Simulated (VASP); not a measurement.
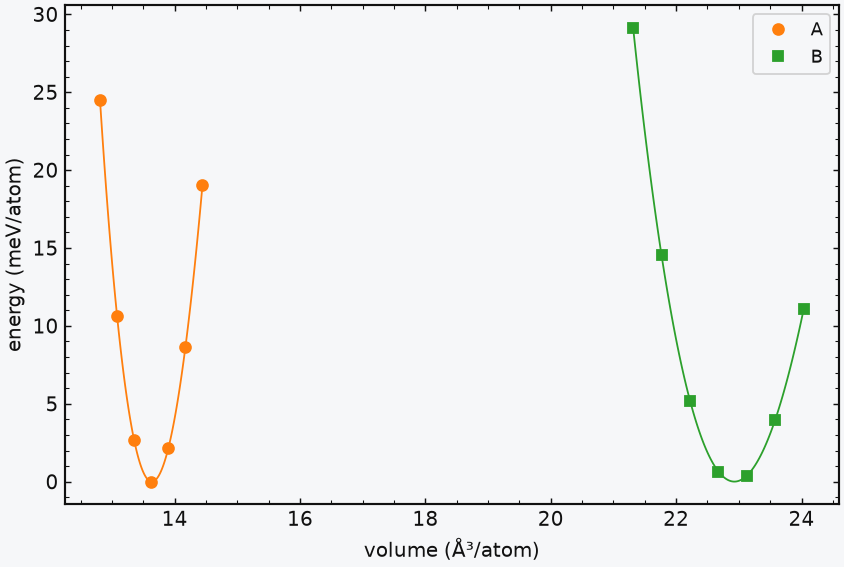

The figure compares two calculations of the energy against volume, each curve from its own zero. The first is for BAs, space group F-43m (No. 216).

The cell holds 2 atoms.

Computed with VASP 6.6.1: plane-wave DFT, no spin polarisation; energies at scaled volumes of the given cell, shape and fractions fixed, counted from the fit's minimum, third-order Birch-Murnaghan fit. Level: PBEsol.

k mesh 10×10×10; occupations Fermi–Dirac; smearing width 0.05 eV; potentials VASP PAW PBE potentials, recommended; wave cutoff 520 eV.

In the second, B is replaced by Al on all its sites, which gives AlAs in the same structure. The second calculation uses k mesh 8×8×8.

> Which of A and B is the second calculation, and what did the change do?

B. The equilibrium volume rises from 13.64 to 22.93 Å³/atom (+68 %) and the bulk modulus falls from 141 to 72 GPa (−49 %).

V0 and the bulk modulus come from third-order Birch–Murnaghan fits.

Wall times with 2 atoms in the input: PBEsol single point (2 runs), 8.3 to 9.5 s each; PBEsol equation of state (12 runs), 8 to 67 s each. They ran on one MPI rank of Intel Xeon 6975P-C (Granite Rapids) or Intel Xeon Platinum 8488C (Sapphire Rapids). Each time covers all that its run computed. The hosts were shared with other jobs.
